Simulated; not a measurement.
# AgCl: what the fields show

```
Ag Cl
1.0
     3.29805   -3.29805    0.00000
     0.00000    3.29805   -3.29805
     3.12655    3.12655    3.12655
Ag Cl
3 3
Direct
  0.00000 0.00000 0.00000
  0.66667 0.33333 0.33333
  0.33333 0.66667 0.66667
  0.33333 0.66667 0.16667
  0.00000 0.00000 0.50000
  0.66667 0.33333 0.83333
```

Space group R-3m; a cell that goes back to a database of computed crystals (as listed there, or changed since), not necessarily the ambient phase; computed pressure about 7 GPa in this cell.

Level of theory: DFT PBEsol, scalar-relativistic, plane waves, PAW.

In a PAW calculation such maps are meaningful between the atoms, not at the nuclei.

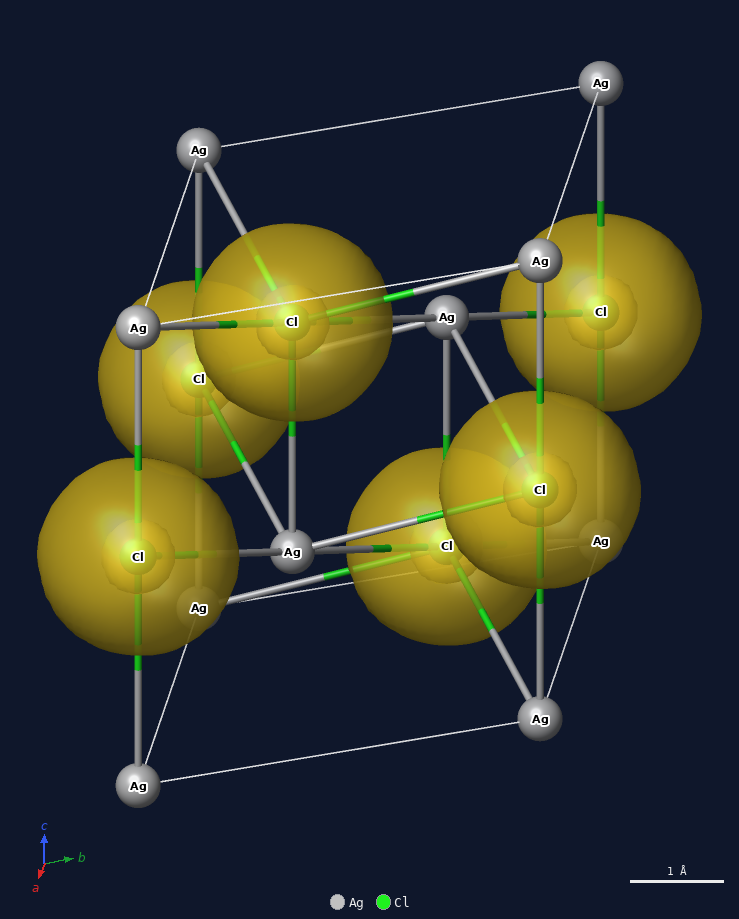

Figure 1. Isosurface of the ELF at 0.7 (yellow), seen at an oblique angle. Only the valence region is drawn (cores and ρ < 0.01 e/Å³ removed). Sticks mark near contacts.

### Where are the electrons localised?

At this value the surface marks out three regions wrapped around Cl (the valence shell of each), counted in one cell of 6 atoms. Any copies at cell faces, edges or corners count once. Profiles from the grid: Ag–Cl (2.71 Å): the ELF peaks at about 0.85 in the valence shell of Cl, 0.7 Å from its nucleus, and drops to about 0.10 between the two atoms; no localised pair shows between them. Ag–Cl (2.84 Å): the ELF peaks at about 0.85 in the valence shell of Cl, 0.7 Å from its nucleus, and drops to about 0.10 between the two atoms: no shared electron pair shows on this line.

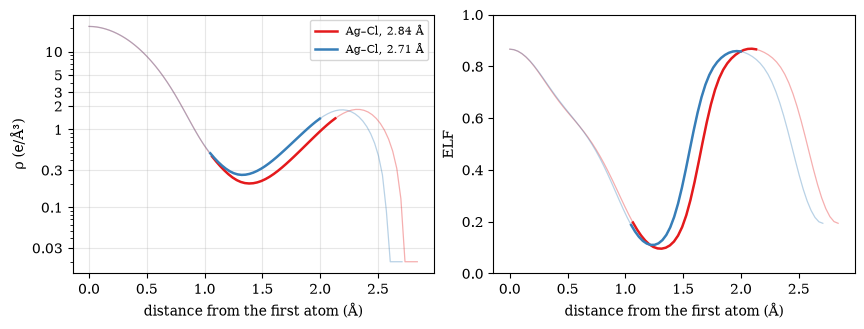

Figure 2. Valence pseudo-density and ELF along straight lines between neighbouring atoms. Thin, pale parts lie inside the atomic spheres.

### Compare the contacts.

Ag–Cl (2.84 Å): the density is about 0.2 e/Å³ at the midpoint; the ELF peaks at about 0.85 in the valence shell of Cl, 0.7 Å from its nucleus, and drops to about 0.10 between the two atoms; no shared electron pair shows on this line.
Ag–Cl (2.71 Å): ρ is about 0.26 e/Å³ halfway; the ELF peaks at about 0.85 in the valence shell of Cl, 0.7 Å from its nucleus, and drops to about 0.10 between the two atoms; no localised pair shows between them.

### Does the calculation make it a metal, or give it a gap?

It is gapped, with a Kohn–Sham gap of 0.40 eV on the k-point mesh, an upper bound to the gap of this method.

Cost: the PBEsol single point behind this (2 atoms in its input) took 7.6 s (wall time) on one thread of Arm Neoverse V1, with a peak memory of 0.36 GiB. Command: `dft run input.yaml --threads 1 --pin off --max-ram 2048MiB --backend cpu --events-out ev --progress --plain --runs-dir out`. The host was shared, and the program was a development build.
